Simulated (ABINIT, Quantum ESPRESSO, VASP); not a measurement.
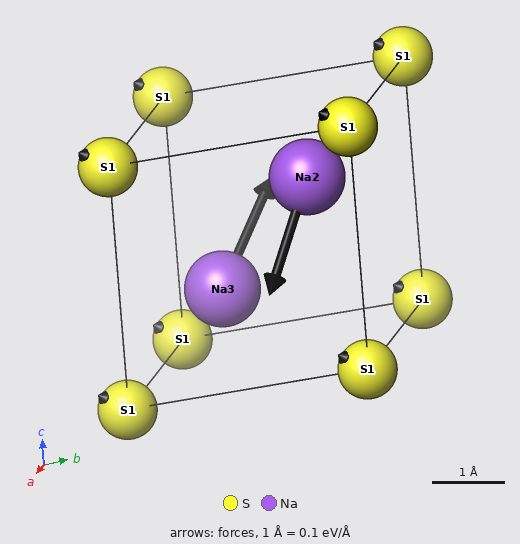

Na₂S (3 atoms) with its atoms moved off their places at random, by some hundredths of an ångström. The arrows are the forces from ABINIT (JTH PAW PBE v2.0). The parent cell is a structure as deposited in the Crystallography Open Database.

```
S Na
1.0
     0.00000    3.27350    3.27350
     3.27350    0.00000    3.27350
     3.27350    3.27350    0.00000
S Na
1 2
Direct
  0.00245 0.99582 0.99954
  0.74286 0.74676 0.75882
  0.26369 0.24206 0.24239
```

The same cell was run in three programs or potential sets. Alike in all runs: functional PBE; k mesh 7 × 7 × 7 on the run's cell of 3 atoms; occupations fermi-dirac, width 0.05 eV; no spin polarisation; no spin-orbit coupling. The table gives the size of the force on each atom, with the net force on the cell removed.

| program | force on S1 (eV/Å) | force on Na2 (eV/Å) | force on Na3 (eV/Å) |
| --- | --- | --- | --- |
| ABINIT (JTH PAW PBE v2.0) | 0.017 | 0.133 | 0.135 |
| VASP (PBE potentials, release 64 S, Na_pv) | ? | ? | ? |
| Quantum ESPRESSO (SSSP 1.3 efficiency) | 0.018 | 0.130 | 0.135 |

### What does VASP (PBE potentials, release 64 S, Na_pv) give?

0.018 eV/Å on S1, 0.130 eV/Å on Na2 and 0.135 eV/Å on Na3. The medians of the other rows are 0.017, 0.132, 0.135 eV/Å.

### How well do the programs agree?

The force on Na3, the largest, spans 0.135 to 0.135 eV/Å. Against the median force vectors, the rows deviate by 0.001 eV/Å rms or less as a rule and by 0.004 eV/Å at most. With one functional throughout, the spread comes from potentials, basis sets and numerical settings. Deviations count direction as well as size.

Wall time of the runs with 3 atoms in the input: PBE single point in Quantum ESPRESSO, 3.8 min on one thread of Arm Neoverse V2. The hosts were shared with other jobs. The version of Quantum ESPRESSO was 7.5.
